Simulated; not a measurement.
# Single-point calculation, with input and output: Li₂O (part 1 of 2)

System: Li₂O (slab, 48 atoms in the cell).
Method: DFT PBE+D3(BJ), scalar-relativistic, plane waves, PAW, no spin polarisation.

The structure derives from an entry of the Crystallography Open Database. It belongs to a series of runs on one base structure; here: the slab at its places in the relaxed adsorbed structure.

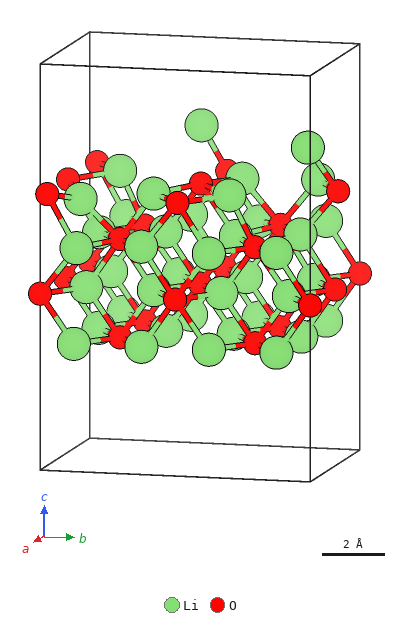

The structure (ball-and-stick view of the cell of the calculation, with the vacuum cut short, seen slightly off an axis). An atom can appear more than once, as a periodic image.

## Key numbers

| quantity | value |
| --- | --- |
| outcome | converged |
| electrons treated | 192 |
| free energy | −15675.2149 eV |
| vacuum level above the Fermi level, top face | 1.71 eV |
| vacuum level above the Fermi level, bottom face | 4.72 eV |
| Fermi energy | −1.120 eV |
| gap on the k-point mesh | 0.64 eV |
| work function (upper face) | 1.71 eV |
| largest force (length of the vector) | 1.882 eV/Å |
| hardware | 4 threads of Arm Neoverse V2, 24 GiB of memory available, shared host |
| wall time | 42 s (CPU time 2.1 min) |
| peak memory | 3 GiB |

## The input
```yaml
crystal:
  lattice:
    - [6.3987489437, 0.0, 0.0]
    - [0.0, 9.0491975384, 0.0]
    - [0.0, 0.0, 23.1271617078]
  atoms:
    - { symbol: Li, position: [0.5, 0.375, 0.3459136102] }
    - { symbol: Li, position: [0.5, 0.875, 0.3459136102] }
    - { symbol: Li, position: [0.0, 0.375, 0.3459136102] }
    - { symbol: Li, position: [0.0, 0.875, 0.3459136102] }
    - { symbol: Li, position: [0.5, 0.625, 0.3459136102] }
    - { symbol: Li, position: [0.5, 0.125, 0.3459136102] }
    - { symbol: Li, position: [0.0, 0.625, 0.3459136102] }
    - { symbol: Li, position: [0.0, 0.125, 0.3459136102] }
    - { symbol: O, position: [0.25, 0.25, 0.3459136102] }
    - { symbol: O, position: [0.25, 0.75, 0.3459136102] }
    - { symbol: O, position: [0.75, 0.25, 0.3459136102] }
    - { symbol: O, position: [0.75, 0.75, 0.3459136102] }
    - { symbol: Li, position: [0.75, 0.625, 0.4150828086] }
    - { symbol: Li, position: [0.75, 0.125, 0.4150828086] }
    - { symbol: Li, position: [0.25, 0.625, 0.4150828086] }
    - { symbol: Li, position: [0.25, 0.125, 0.4150828086] }
    - { symbol: Li, position: [0.75, 0.875, 0.4150828086] }
    - { symbol: Li, position: [0.75, 0.375, 0.4150828086] }
    - { symbol: Li, position: [0.25, 0.875, 0.4150828086] }
    - { symbol: Li, position: [0.25, 0.375, 0.4150828086] }
    - { symbol: O, position: [0.5, 0.5, 0.4150828086] }
    - { symbol: O, position: [0.5, 0.0, 0.4150828086] }
    - { symbol: O, position: [0.0, 0.5, 0.4150828086] }
    - { symbol: O, position: [0.0, 0.0, 0.4150828086] }
    - { symbol: Li, position: [-0.0119896212, 0.872422518, 0.4872814997] }
    - { symbol: Li, position: [0.0222363171, 0.3787104253, 0.4892837314] }
    - { symbol: Li, position: [0.5171093896, 0.8749974992, 0.4920257045] }
    - { symbol: Li, position: [0.4874135117, 0.371264009, 0.4865717538] }
    - { symbol: Li, position: [0.0118144462, 0.1371775113, 0.4827115895] }
    - { symbol: Li, position: [-0.0081640416, 0.6231902044, 0.4823574537] }
    - { symbol: Li, position: [0.4810765619, 0.1228962751, 0.4810075635] }
    - { symbol: Li, position: [0.5059235247, 0.6336741723, 0.48525561] }
    - { symbol: O, position: [0.7529503595, 0.7498146711, 0.4825347107] }
    - { symbol: O, position: [0.746036819, 0.2492603145, 0.4854173724] }
    - { symbol: O, position: [0.2461507756, 0.751638269, 0.4913655226] }
    - { symbol: O, position: [0.2535583248, 0.2496740221, 0.482369601] }
    - { symbol: Li, position: [0.2922129779, 0.166020155, 0.5604543696] }
    - { symbol: Li, position: [0.2229951576, 0.6058082104, 0.5534564785] }
    - { symbol: Li, position: [0.7248149001, 0.0994192442, 0.5390583121] }
    - { symbol: Li, position: [0.7889281197, 0.6623211592, 0.5564841089] }
    - { symbol: Li, position: [0.0899195401, 0.4302320457, 0.62034822] }
    - { symbol: Li, position: [0.2559917889, 0.8927177559, 0.5586313256] }
    - { symbol: Li, position: [0.7603354839, 0.3762958121, 0.5528711238] }
    - { symbol: Li, position: [0.6171682656, 0.9209923343, 0.6207707499] }
    - { symbol: O, position: [0.0131044839, 0.0291283724, 0.5578111089] }
    - { symbol: O, position: [-0.0212124543, 0.5047080133, 0.5517232172] }
    - { symbol: O, position: [0.4873011157, 0.0092530965, 0.5543795174] }
    - { symbol: O, position: [0.5139868372, 0.5058600599, 0.5580583474] }
basis:
  ecutwfc: 420
kpoints:
  mp_grid: { grid: [3, 2, 1] }
hamiltonian:
  xc: pbe
  dispersion: d3bj
scf:
  occupations: { method: gaussian, width: 0.05 }
output:
  forces: true
  eigenvalues: true
  write_density: true
  volumetric_format: npy
efield:
  axis: 3
  dipole_correction: true
  ramp_width: 0.04
```

Launched with:
```bash
dft run input.yaml --threads 4 --pin off --max-ram 10240MiB --backend cpu --events-out ev --progress --plain --runs-dir out
```

## The program's output
```
Engine: dft, aarch64-unknown-linux-gnu
Pseudopotentials: kind: paw
Pseudopotential: Li, paw, valence charge 3, recommended cutoff 420 eV (normal), Li.paw
Pseudopotential: O, paw, valence charge 6, recommended cutoff 420 eV (normal), O.paw
Functional definition: PBE
  parameter kappa = 0.804
  parameter beta = 0.06672455060314922
  exchange = pbe_x(kappa = kappa, mu = beta*pi^2/3)
  correlation = pbe_c(beta = beta)
Crystal: 48 atoms, lattice volume = 1339.145 Å³
Basis set: ecut = 420 eV, 26267 PW (Γ), exchange–correlation on 90×128×320 points (8 copies of the dense FFT grid, shifted against one another)
Bands: 144, of which v1, the nominal top of the filled ones, is band 96 counted from 1 (95 counted from 0)
Symmetry: 1 space group operations
Space group: P1 (ITA 1), of the structure as read, at distance tolerance 1.1e-4 Å
k-points: 4 of 6 (time reversal used)
Non-local potential: Li, projectors of the file, l = 0: 3, l = 1: 2, l = 2: 1
Non-local potential: O, projectors of the file, l = 0: 2, l = 1: 2, l = 2: 1
PAW form: soft (Blöchl's): semilocal exchange-correlation on the pseudo side does not see the compensation charge
PAW one-centre angular grid: Li, 110 points (default); XC on 64 Gauss nodes
PAW one-centre angular grid: O, 110 points (default); XC on 64 Gauss nodes
Initial density: superposition of atomic densities (neutral atoms: chi_scale 0, normalization atom), corrected by the library's trained network
Initial wavefunctions: pseudopotential atomic-orbital guess
Functional: x = pbe(κ = 0.804, μ = 0.2195149727645171), c = pbe(β = 0.06672455060314922)
SCF iter   1: F=—  HF=-15675.320838 eV  |F-HF|=—  |Δ(HF+E_count)|=         —  Δρ=2.77e-3  dr2=3.41e-1  ethr=1.77e-3  p=0.490 e·Å  D=6.62e-2 V/Å  ΔV_dip=-1.53 eV  dr2_dipole=9.99e-2  V_vac-E_F(+/−)=2.47/4.00 eV  ⟨swp⟩=6.0  Hψ=2500  notcnv=0  defer=132
efield: sawtooth ramp at fractional position 0.9633 (placed from the atoms, in the widest stretch of the axis that holds none; the zero of the levels goes with the place), width 0.0400; the density the first Hamiltonian is built on has a dipole p = 0.490 e·Å; the dipole correction subtracts the counter field D = 6.62e-2 V/Å, which shifts the + side's vacuum level by -1.53 eV against the − side's; the planar-averaged density in the ramp window peaks in size at 4.5e-6 e/Å³
preconditioner: auto → Resta (q_TF=auto, 1.974 Å⁻¹)  ε∞=2.1  [insulator: Δε(μ)=0.947 eV  Ē_g=10.947 eV  σ=0.050 eV  W_gap=1.00  n_scr=162 (ndim 8)  ℏωp=11.5 eV  f_vac=0.634  D(μ)=0.00/eV (n_scr^D=0)  ε∞_Penn≈2.1  vacuum switching on, ρ_ref=8.7e-3 e/Å³]
SCF iter   2: F=—  HF=-15675.224470 eV  |F-HF|=—  |Δ(HF+E_count)|=   9.64e-2  Δρ=2.69e-3  dr2=7.87e-2  ethr=1.78e-4  p=0.833 e·Å  D=1.13e-1 V/Å  ΔV_dip=-2.60 eV  dr2_dipole=4.16e-3  V_vac-E_F(+/−)=2.05/4.65 eV  ⟨swp⟩=2.0  Hψ=886  notcnv=0  defer=174
SCF iter   3: F=—  HF=-15675.219747 eV  |F-HF|=—  |Δ(HF+E_count)|=   4.72e-3  Δρ=1.76e-3  dr2=5.65e-2  ethr=4.10e-5  p=0.906 e·Å  D=1.22e-1 V/Å  ΔV_dip=-2.83 eV  dr2_dipole=3.74e-6  V_vac-E_F(+/−)=1.88/4.71 eV  ⟨swp⟩=2.0  Hψ=676  notcnv=0  defer=174
SCF iter   4: F=—  HF=-15675.216215 eV  |F-HF|=—  |Δ(HF+E_count)|=   3.53e-3  Δρ=1.18e-3  dr2=2.15e-2  ethr=2.94e-5  p=0.923 e·Å  D=1.25e-1 V/Å  ΔV_dip=-2.89 eV  dr2_dipole=7.18e-4  V_vac-E_F(+/−)=1.84/4.73 eV  ⟨swp⟩=2.0  Hψ=627  notcnv=0  defer=174
SCF iter   5: F=—  HF=-15675.214452 eV  |F-HF|=—  |Δ(HF+E_count)|=   1.76e-3  Δρ=3.17e-4  dr2=1.45e-3  ethr=1.12e-5  p=0.948 e·Å  D=1.28e-1 V/Å  ΔV_dip=-2.96 eV  dr2_dipole=9.28e-6  V_vac-E_F(+/−)=1.76/4.72 eV  ⟨swp⟩=2.0  Hψ=610  notcnv=0  defer=174
SCF iter   6: F=—  HF=-15675.214896 eV  |F-HF|=—  |Δ(HF+E_count)|=   4.44e-4  Δρ=1.20e-4  dr2=2.28e-4  ethr=7.55e-7  p=0.960 e·Å  D=1.30e-1 V/Å  ΔV_dip=-3.00 eV  dr2_dipole=1.83e-8  V_vac-E_F(+/−)=1.72/4.72 eV  ⟨swp⟩=2.0  Hψ=657  notcnv=0  defer=174
SCF iter   7: F=—  HF=-15675.214952 eV  |F-HF|=—  |Δ(HF+E_count)|=   5.58e-5  Δρ=8.02e-5  dr2=9.70e-5  ethr=1.19e-7  p=0.962 e·Å  D=1.30e-1 V/Å  ΔV_dip=-3.01 eV  dr2_dipole=5.12e-7  V_vac-E_F(+/−)=1.72/4.72 eV  ⟨swp⟩=2.0  Hψ=612  notcnv=0  defer=174
SCF iter   8: F=—  HF=-15675.214917 eV  |F-HF|=—  |Δ(HF+E_count)|=   3.53e-5  Δρ=3.19e-5  dr2=1.20e-5  ethr=5.05e-8  p=0.963 e·Å  D=1.30e-1 V/Å  ΔV_dip=-3.01 eV  dr2_dipole=1.61e-8  V_vac-E_F(+/−)=1.71/4.72 eV  ⟨swp⟩=2.0  Hψ=777  notcnv=0  defer=174
SCF iter   9: F=—  HF=-15675.214922 eV  |F-HF|=—  |Δ(HF+E_count)|=   5.25e-6  Δρ=9.32e-6  dr2=1.11e-6  ethr=6.25e-9  p=0.963 e·Å  D=1.30e-1 V/Å  ΔV_dip=-3.01 eV  dr2_dipole=2.27e-9  V_vac-E_F(+/−)=1.71/4.72 eV  ⟨swp⟩=2.0  Hψ=607  notcnv=0  defer=174
SCF iter  10: F=—  HF=-15675.214923 eV  |F-HF|=—  |Δ(HF+E_count)|=   1.55e-6  Δρ=3.26e-6  dr2=1.46e-7  ethr=5.76e-10  p=0.962 e·Å  D=1.30e-1 V/Å  ΔV_dip=-3.01 eV  dr2_dipole=1.88e-9  V_vac-E_F(+/−)=1.71/4.72 eV  ⟨swp⟩=2.0  Hψ=599  notcnv=0  defer=174
SCF iter  11: F=-15675.214923 eV  HF=-15675.214923 eV  |F-HF|=7.54e-8  |Δ(HF+E_count)|=   1.89e-7  Δρ=2.91e-6  dr2=9.86e-8  ethr=5.21e-11  p=0.962 e·Å  D=1.30e-1 V/Å  ΔV_dip=-3.01 eV  dr2_dipole=1.68e-10  V_vac-E_F(+/−)=1.71/4.72 eV  ⟨swp⟩=21.8  Hψ=4138  notcnv=0
SCF 1 converged in 11 iterations: F = -15675.214923 eV  dr2 = 9.86e-8
  greatest PAW one-centre occupation: 1.000 electrons in one spin orbital (limit 2), on the Li atom at site 38 (counted from 0), in its partial waves of l = 0
```

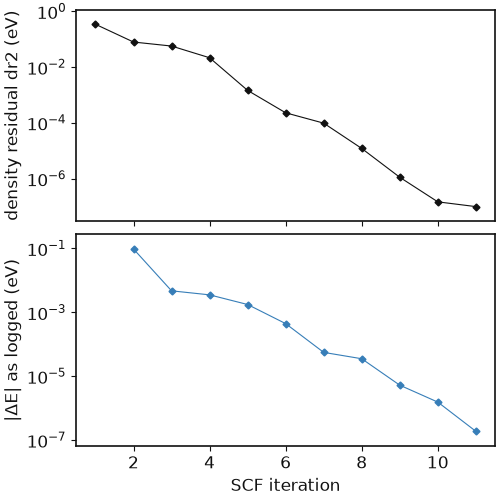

Convergence of the self-consistent field: density residual dr2 and size of the energy change against the SCF iteration. The residual falls at every step.

```
SCF converged after 11 iterations
Free energy (F): -15675.214923 eV
Harris-Foulkes:  -15675.214923 eV  (|F-HF|=7.54e-8)
Internal energy: -15675.214923 eV  (E = F + TS)
E sigma→0 (E₀):  -15675.214923 eV
Fermi energy:    -1.120500 eV
Dipole field:    D = 0.130045 V/Å  (p = 0.962409 e·Å, saw-weighted, corrected)
Work function:   Φ+ = 1.7132 eV   Φ− = 4.7208 eV
Levels:          The Fermi level and band energies are counted from a zero that moves with the ramp; work functions are not
--- Per-component energies (eV) ---
  E_band       = -3678.071361
  E_kinetic    = 3549.872427
  E_local      = -123173.590378  (includes V_loc(G=0)·N_el)
  E_nonlocal   = -288.519781
  E_hartree    = 59589.377376
  E_xc         = -1553.014283
  E_vxc        = -1986.744333  (∫ρ·V_xc dr)
  E_paw        = -3202.216417  (= ΣΔE_a)
  E_vpaw       = -975.882666  (= ΣTr[D̂ρ^β])
  E_aug_tail   = 0.039769  (compensation charges beyond the density's cutoff)
  E_efield     = 0.062578  (sawtooth field / dipole correction)
  E_vefield    = 18.008800  (∫n·V_field dr)
  E_ewald      = 49411.534852
  E_disp       = -8.761068  (pairwise vdW)
  E_smearing   = -0.000000  (= −TS)
  E_closure    = 0.000000  (closes the sum)
  Σ components = -15675.214923   (vs F -15675.214923, Δ=0.00e0)
--- Forces (eV/Å), atoms counted from 1 ---
  atom   1  Li    -0.00792657    -1.08375145    -0.10254840
  atom   2  Li     0.03003605    -1.07762330    -0.11341040
  atom   3  Li     0.00817204    -1.09705489    -0.11458320
  atom   4  Li    -0.02963803    -1.06584383    -0.11718245
  atom   5  Li     0.02778662     1.06176520    -0.12094672
  atom   6  Li    -0.00230372     1.10254066    -0.13843433
  atom   7  Li    -0.02636708     1.07608718    -0.14367476
  atom   8  Li     0.00392398     1.08763113    -0.12940631
  atom   9  O     -0.00774539    -0.01833820     0.40570733
  atom  10  O     -0.00493804    -0.00299717     0.63944997
  atom  11  O      0.00797258    -0.00868709     0.49161129
  atom  12  O      0.00479725    -0.00469193     0.40705356
  atom  13  Li    -0.10297329     0.08731725    -0.16166377
  atom  14  Li     0.01064028     0.14163508     0.01994579
  atom  15  Li     0.07085792     0.06800507     0.08110071
  atom  16  Li    -0.09880951     0.11297268    -0.34080388
  atom  17  Li    -0.04917129    -0.14609954    -0.04384309
  atom  18  Li     0.01637257    -0.13038556     0.29023711
  atom  19  Li     0.04982079    -0.06005499     0.35577545
  atom  20  Li     0.03251714    -0.16393197    -0.11493032
  atom  21  O     -0.09720620     0.17209622    -0.33461411
  atom  22  O     -0.00260057    -0.12022025    -0.31593532
  atom  23  O      0.13329963     0.04963766    -0.33832727
  atom  24  O      0.00659307     0.01472260    -0.33392478
  atom  25  Li     0.10373410     0.48527780     0.37383267
  atom  26  Li     0.07386155    -0.22373595    -0.23404096
  atom  27  Li     0.00078863    -0.12043578    -0.25587210
  atom  28  Li     0.03813807     0.42549141     0.36720589
  atom  29  Li    -0.04783421    -0.37743852     0.48249594
  atom  30  Li     0.03503878     0.15341437    -0.26052627
  atom  31  Li    -0.01755284     0.15129555    -0.20804780
  atom  32  Li    -0.05968728    -0.47786859     0.38973138
  atom  33  O      0.00743524    -0.02665138     0.24804854
  atom  34  O     -0.02772766     0.03316249     0.09462675
  atom  35  O     -0.02170423    -0.06466765     0.11916691
  atom  36  O      0.03048716     0.00165977     0.05556923
  atom  37  Li    -0.79972739    -0.47734655    -0.66293896
  atom  38  Li     1.37915038    -0.26704356    -0.71404078
  atom  39  Li     1.55597171    -0.27864533     0.51553634
  atom  40  Li    -0.85343161    -0.74735096    -0.41216905
  atom  41  Li     0.03656316     0.10910113    -1.17151479
  atom  42  Li    -0.92680352     0.62031650    -0.62942187
  atom  43  Li    -0.96232106     0.58312105    -0.29789404
  atom  44  Li     0.12246289     0.68282019    -1.43405763
  atom  45  O     -0.21116383    -0.27785111     0.37030514
  atom  46  O      0.74385942     0.11952235     1.72448908
  atom  47  O      0.28466002    -0.36117671     1.43367610
  atom  48  O     -0.45729383     0.34026911     0.37935184
  max |Σ_I F_I| component: 1.64e-4 eV/Å
--- Band table (eV) ---
```
